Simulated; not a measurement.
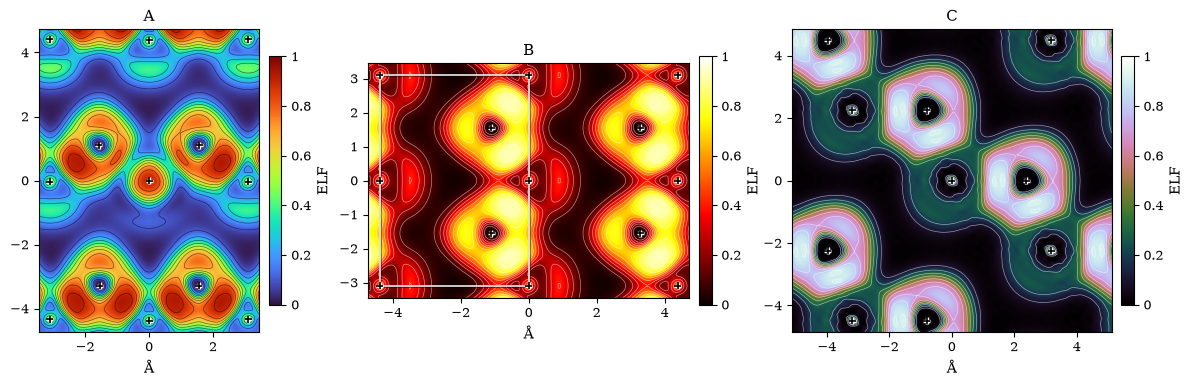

The electron localisation function of 3 systems, each on a plane through atoms (crosses mark nuclei in the plane).

These are results of DFT PBE, scalar-relativistic, plane waves, PAW, not measurements.

System 1: GaP, the (100) plane of the calculation cell. Space group F-43m; a structure from a database of computed crystals, not necessarily the ambient phase.

```
Ga P
1.0
    -5.50512    5.50512   -5.50512
     5.50512   -5.50512   -5.50512
    -5.50512   -5.50512    5.50512
Ga P
16 16
Direct
  0.00000 0.25000 0.75000
  0.75000 0.25000 0.00000
  0.50000 0.25000 0.25000
  0.25000 0.00000 0.75000
  0.25000 0.25000 0.50000
  0.00000 0.00000 0.00000
  0.75000 0.00000 0.25000
  0.50000 0.75000 0.75000
  0.50000 0.00000 0.50000
  0.25000 0.75000 0.00000
  0.00000 0.75000 0.25000
  0.75000 0.50000 0.75000
  0.75000 0.75000 0.50000
  0.50000 0.50000 0.00000
  0.25000 0.50000 0.25000
  0.00000 0.50000 0.50000
  0.00000 0.50000 0.75000
  0.75000 0.50000 0.00000
  0.50000 0.50000 0.25000
  0.25000 0.25000 0.75000
  0.25000 0.50000 0.50000
  0.00000 0.25000 0.00000
  0.75000 0.25000 0.25000
  0.50000 0.00000 0.75000
  0.50000 0.25000 0.50000
  0.25000 0.00000 0.00000
  0.00000 0.00000 0.25000
  0.75000 0.75000 0.75000
  0.75000 0.00000 0.50000
  0.50000 0.75000 0.00000
  0.25000 0.75000 0.25000
  0.00000 0.75000 0.50000
```

System 2: SiC, the (110) plane of the conventional cell. Space group F-43m; a structure from a database of computed crystals, not necessarily the ambient phase.

```xyz
8
Lattice="4.3797 0.0000 0.0000 0.0000 0.0000 -4.3797 0.0000 4.3797 0.0000" Properties=species:S:1:pos:R:3 pbc="T T T"
Si    1.0949    1.0949   -3.2848
Si    3.2848    3.2848   -3.2848
Si    3.2848    1.0949   -1.0949
Si    1.0949    3.2848   -1.0949
C     2.1899    0.0000   -2.1899
C     0.0000    2.1899   -2.1899
C     0.0000    0.0000    0.0000
C     2.1899    2.1899    0.0000
```

System 3: MnSi7C8 (cell charge +1, with a compensating background) (cell with a defect), the (11̄0) plane of the calculation cell. Spin-polarised.

```xyz
16
Lattice="0.0000 4.3797 -4.3797 4.3797 4.3797 0.0000 4.3797 0.0000 -4.3797" Properties=species:S:1:pos:R:3 pbc="T T T"
Mn    3.2848    3.2848   -3.2848
Si    5.4747    5.4747   -3.2455
Si    3.2455    5.4747   -5.4747
Si    5.4747    7.7039   -5.4747
Si    5.4747    3.2455   -5.4747
Si    7.7039    5.4747   -5.4747
Si    5.4747    5.4747   -7.7039
Si    7.6645    7.6645   -7.6645
C     6.5573    4.3921   -6.5573
C     8.7573    6.5717   -6.5717
C     6.5717    6.5717   -8.7573
C     8.7573    8.7573   -8.7573
C     4.3921    4.3921   -4.3921
C     6.5573    6.5573   -4.3921
C     4.3921    6.5573   -6.5573
C     6.5717    8.7573   -6.5717
```

Which map belongs to which system?

Panel A is system 3, MnSi7C8: the plane holds Mn, Si and C. Si–C (1.88 Å): the ELF peaks at about 0.95 between the atoms (a shared electron pair). Panel B is system 2, SiC: the plane holds Si and C. Si–C (1.90 Å): the ELF peaks at about 0.95 between the atoms: a shared electron pair. Panel C is system 1, GaP: the plane holds Ga and P. Ga–P (2.38 Å): the ELF peaks at about 0.95 in the valence shell of P, 0.7 Å from its nucleus, and is about 0.75 at the midpoint.

Wall-clock times: PBE cell relaxation (2 atoms), 3.3 s on 4 threads of Arm Neoverse V1; PBE relaxation (16 atoms), 7.2 s on 4 threads of AMD EPYC 7R43 (Zen 3); PBE single point (32 atoms), 10 s on 4 threads of Arm Neoverse V1. Launch command of the longest: `dft run input.yaml --threads 4 --pin off --max-ram 8192MiB --backend cpu --events-out ev --progress --plain --runs-dir out`. The times give a sense of scale, and aren't a controlled comparison. The hosts were shared, and the program was a development build.
